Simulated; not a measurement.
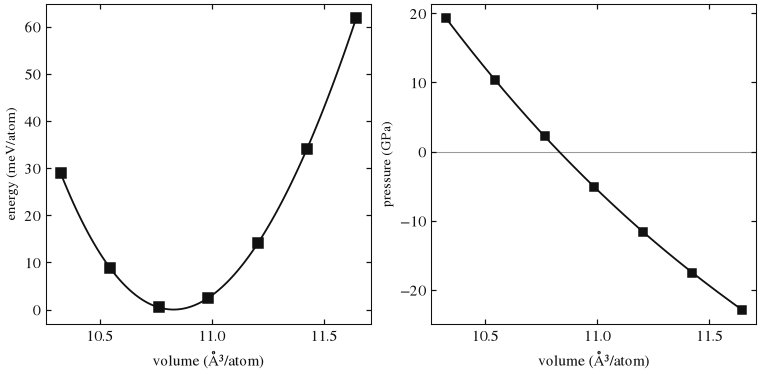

Figure. Energy and pressure against volume for TaC, space group Fm-3m (No. 225).

A third-order Birch–Murnaghan fit gives V0 = 10.83 Å³/atom, B0 = 366 GPa and B′ = 4.1. The energy is 29.00 meV/atom at volume 10.33 Å³/atom and 61.73 meV/atom at 11.64 Å³/atom; the lowest computed point is at volume 10.77 Å³/atom (0.51 meV/atom), in a single well. The pressure falls from 19.27 GPa at volume 10.33 Å³/atom to −22.85 GPa at 11.64 Å³/atom, and changes sign near 10.83 Å³/atom.

How it was computed, with an electronic-structure code: plane-wave DFT, no spin polarisation; energies at scaled volumes of the given cell, shape and fractions fixed, counted from the fit's minimum, third-order Birch-Murnaghan fit. Level: PBEsol0.

k mesh 5×5×5; occupations Fermi–Dirac; smearing width 0.05 eV; potentials built-in PAW; wave cutoff 420 eV; density cutoff 1680 eV.

Cell as given: a = 3.144 Å, b = 3.144 Å, c = 3.144 Å, α = 60.00°, β = 60.00°, γ = 60.00°; 2 atoms.

Limits of the calculation: coarse k mesh.

The PBEsol0 equation of state behind this (2 atoms in its input) took 40 s (wall time) on 2 threads of Arm Neoverse V2. The host was shared, and the program was a development build.
